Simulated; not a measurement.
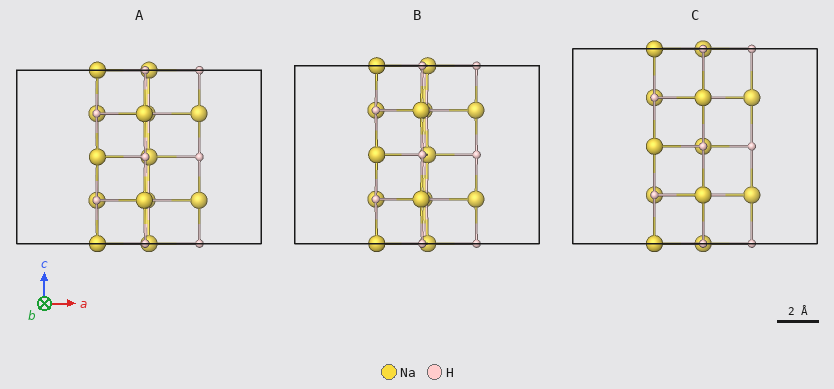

3 geometries from one relaxation of a wire of composition NaH, in shuffled order. A ball-and-stick model of the 2 repeat of the cell, with the vacuum cut short, seen along the b axis.

Case: wire along [0 0 1], 12 atoms a period.

Level of theory: DFT PBE, scalar-relativistic, plane waves, PAW. Settings: plane-wave cutoff 420 eV; k-point mesh 1 × 1 × 7; occupations gaussian; smearing width 0.05 eV; no spin polarisation; cell relaxed at fixed a, b, alpha, beta, gamma; force threshold 0.02 eV/Å; at most 45 steps.

Order the frames from highest to lowest energy.

Answer. C, B, A. They are steps 0, 2, 6, at +0.624 eV per cell of the calculation, +50.0 meV per cell of the calculation relative to the last. The energy falls by 0.624 eV per cell of the calculation in 5 accepted moves (6 points after the start). Largest force component: 0.32 eV/Å at the start, 0.0033 eV/Å at the end. At 1 point the geometry stayed and the basis and grid were re-selected for the new cell (energy shift of 5.2 meV per cell of the calculation at most each time). The largest moves relative to the structure's centre, 0.18 Å, are those of H atoms. By element the largest moves are H 0.18 Å, Na 0.16 Å. Along the periodic axis the drawn cell goes c 9.664 → 8.608 Å (−10.9 %). Near-neighbour distances that change, for instance: H–Na 2.416 → 2.152 Å, Na–Na 3.417 → 3.171 Å, H–Na 2.416 → 2.584 Å, Na–Na 3.417 → 3.284 Å. Among the angles between lasting bonds that change: Na–H–Na 180.0° → 176.6°, H–Na–H 180.0° → 176.6°. Cost: 53 s on 4 threads of Intel(R) Xeon(R) Platinum 8259CL CPU @ 2.50GHz (Skylake/Cascade Lake), on a shared host, peak memory 1.3 GiB.
